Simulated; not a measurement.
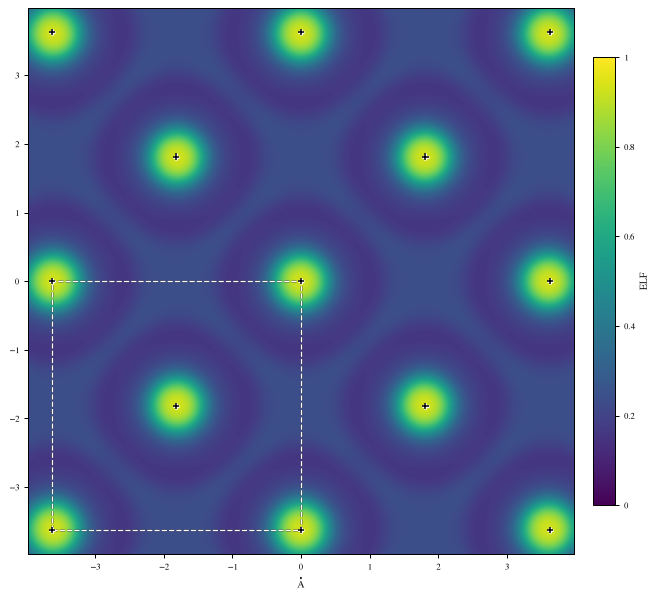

The ELF on a plane through atoms (crosses mark nuclei in the plane).

Computed with DFT PBE, scalar-relativistic, plane waves, PAW.

Candidates:
A. Cu, a = 3.63 Å, b = 3.63 Å, c = 3.63 Å, α = 90.00°, β = 90.00°, γ = 90.00°. Space group Fm-3m; computed without spin polarisation.
B. LuP, a = 5.53 Å, b = 5.53 Å, c = 5.53 Å, α = 90.00°, β = 90.00°, γ = 90.00°. Space group Fm-3m; a structure from a database of computed crystals, not necessarily the ambient phase.

Which candidate gave the map?

Candidate A: Cu on the (010) plane of the conventional cell, which holds Cu. Cu–Cu (2.57 Å): the ELF is about 0.20 at the midpoint: no shared electron pair shows on this line.

Wall-clock times: PBE single point, 13 s on one thread of Arm Neoverse V1; PBE cell relaxation (2 atoms), 22 s on one thread of Arm Neoverse V2. Each time covers all that its run computed. The hosts were shared, and the program was a development build.
